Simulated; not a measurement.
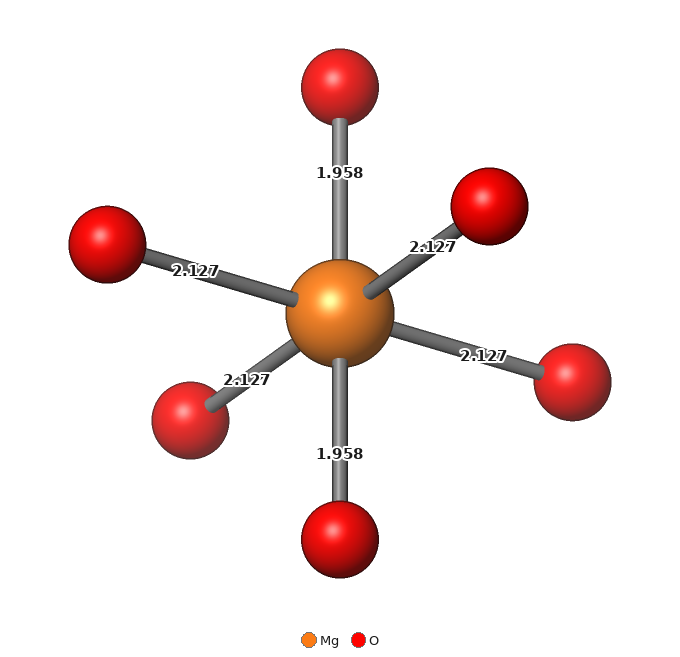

The surroundings of site Mg2 (at 0.000, 0.500, 0.000) in Mg15SnO16 (Im-3m), with bond lengths in Å.

Source of the atomic positions: coordinates from a relaxation in a fixed cell with DFT PBE, scalar-relativistic, plane waves, PAW.

```yaml
crystal:
  lattice:
    - [8.50718, 0.00000, 0.00000]
    - [0.00000, 8.50718, 0.00000]
    - [0.00000, 0.00000, 8.50718]
  atoms:
    - { symbol: Sn, position: [0.50000, 0.50000, 0.50000] }
    - { symbol: Mg, position: [0.75389, 0.50000, 0.75389] }
    - { symbol: Mg, position: [0.74611, 0.25389, 0.00000] }
    - { symbol: Mg, position: [0.00000, 0.50000, 0.00000] }
    - { symbol: Mg, position: [0.50000, 0.75389, 0.75389] }
    - { symbol: Mg, position: [0.24611, 0.50000, 0.24611] }
    - { symbol: Mg, position: [0.24611, 0.24611, 0.50000] }
    - { symbol: Mg, position: [0.50000, 0.50000, 0.00000] }
    - { symbol: Mg, position: [0.25389, 0.00000, 0.74611] }
    - { symbol: Mg, position: [0.50000, 0.24611, 0.75389] }
    - { symbol: Mg, position: [0.25389, 0.74611, 0.00000] }
    - { symbol: Mg, position: [0.50000, 0.00000, 0.00000] }
    - { symbol: Mg, position: [0.24611, 0.50000, 0.75389] }
    - { symbol: Mg, position: [0.00000, 0.25389, 0.74611] }
    - { symbol: Mg, position: [0.25389, 0.25389, 0.00000] }
    - { symbol: Mg, position: [0.50000, 0.24611, 0.24611] }
    - { symbol: O, position: [0.73018, 0.00000, 0.00000] }
    - { symbol: O, position: [0.50000, 0.50000, 0.76982] }
    - { symbol: O, position: [0.50000, 0.25000, 0.00000] }
    - { symbol: O, position: [0.25000, 0.00000, 0.50000] }
    - { symbol: O, position: [0.75000, 0.25000, 0.25000] }
    - { symbol: O, position: [0.50000, 0.00000, 0.75000] }
    - { symbol: O, position: [0.50000, 0.75000, 0.00000] }
    - { symbol: O, position: [0.25000, 0.50000, 0.00000] }
    - { symbol: O, position: [0.50000, 0.50000, 0.23018] }
    - { symbol: O, position: [0.25000, 0.25000, 0.75000] }
    - { symbol: O, position: [0.00000, 0.73018, 0.00000] }
    - { symbol: O, position: [0.26982, 0.00000, 0.00000] }
    - { symbol: O, position: [0.50000, 0.00000, 0.25000] }
    - { symbol: O, position: [0.25000, 0.75000, 0.25000] }
    - { symbol: O, position: [0.00000, 0.26982, 0.00000] }
    - { symbol: O, position: [0.25000, 0.25000, 0.25000] }
    - { symbol: Sn, position: [0.00000, 0.00000, 0.00000] }
    - { symbol: Mg, position: [0.25389, 0.00000, 0.25389] }
    - { symbol: Mg, position: [0.24611, 0.75389, 0.50000] }
    - { symbol: Mg, position: [0.50000, 0.00000, 0.50000] }
    - { symbol: Mg, position: [0.00000, 0.25389, 0.25389] }
    - { symbol: Mg, position: [0.74611, 0.00000, 0.74611] }
    - { symbol: Mg, position: [0.74611, 0.74611, 0.00000] }
    - { symbol: Mg, position: [0.00000, 0.00000, 0.50000] }
    - { symbol: Mg, position: [0.75389, 0.50000, 0.24611] }
    - { symbol: Mg, position: [0.00000, 0.74611, 0.25389] }
    - { symbol: Mg, position: [0.75389, 0.24611, 0.50000] }
    - { symbol: Mg, position: [0.00000, 0.50000, 0.50000] }
    - { symbol: Mg, position: [0.74611, 0.00000, 0.25389] }
    - { symbol: Mg, position: [0.50000, 0.75389, 0.24611] }
    - { symbol: Mg, position: [0.75389, 0.75389, 0.50000] }
    - { symbol: Mg, position: [0.00000, 0.74611, 0.74611] }
    - { symbol: O, position: [0.23018, 0.50000, 0.50000] }
    - { symbol: O, position: [0.00000, 0.00000, 0.26982] }
    - { symbol: O, position: [0.00000, 0.75000, 0.50000] }
    - { symbol: O, position: [0.75000, 0.50000, 0.00000] }
    - { symbol: O, position: [0.25000, 0.75000, 0.75000] }
    - { symbol: O, position: [0.00000, 0.50000, 0.25000] }
    - { symbol: O, position: [0.00000, 0.25000, 0.50000] }
    - { symbol: O, position: [0.75000, 0.00000, 0.50000] }
    - { symbol: O, position: [0.00000, 0.00000, 0.73018] }
    - { symbol: O, position: [0.75000, 0.75000, 0.25000] }
    - { symbol: O, position: [0.50000, 0.23018, 0.50000] }
    - { symbol: O, position: [0.76982, 0.50000, 0.50000] }
    - { symbol: O, position: [0.00000, 0.50000, 0.75000] }
    - { symbol: O, position: [0.75000, 0.25000, 0.75000] }
    - { symbol: O, position: [0.50000, 0.76982, 0.50000] }
    - { symbol: O, position: [0.75000, 0.75000, 0.75000] }
```

Bond valence s = exp((R0 − d)/b), R0 fitted to published crystal structures with b = 0.37 Å; R0 in Å: Mg2+–O 1.677.

Calculate the bond-valence sum of Mg2 from the bonds drawn.

2 × 0.468 + 4 × 0.296 = 2.12 v.u., against a formal valence of 2: overbonded (bonds short for this ion) by 0.12.

Further R0 (Å): Sn2+–O 1.962.

And over the whole structure?

```csv
site,"x, y, z",formal valence,bond-valence sum,difference
Sn1,"0.500, 0.500, 0.500",+2,2.53,0.53
Mg1,"0.754, 0.500, 0.754",+2,1.82,-0.18
Mg2,"0.000, 0.500, 0.000",+2,2.16,0.16
O1,"0.730, 0.000, 0.000",−2,1.99,-0.01
O2,"0.500, 0.250, 0.000",−2,1.93,-0.07
O3,"0.750, 0.250, 0.250",−2,1.83,-0.17
```

These sums include all anions within 5 Å. The global instability index (root mean square of the differences over all atoms) is 0.17 v.u.: moderate strain, common in real structures. Cells relaxed with PBE tend to have slightly long bonds, which would lower such sums; a cell held at other lengths needn't follow.

Run time: the PBE relaxation behind this (32 atoms in its input) took 17 s of wall time on 4 threads of Arm Neoverse V1, with a peak memory of 0.79 GiB. The command was `dft run input.yaml --threads 4 --pin off --max-ram 6144MiB --backend cpu --events-out ev --progress --plain --runs-dir out`. The host was shared, so the time is rough. The program was a development build.
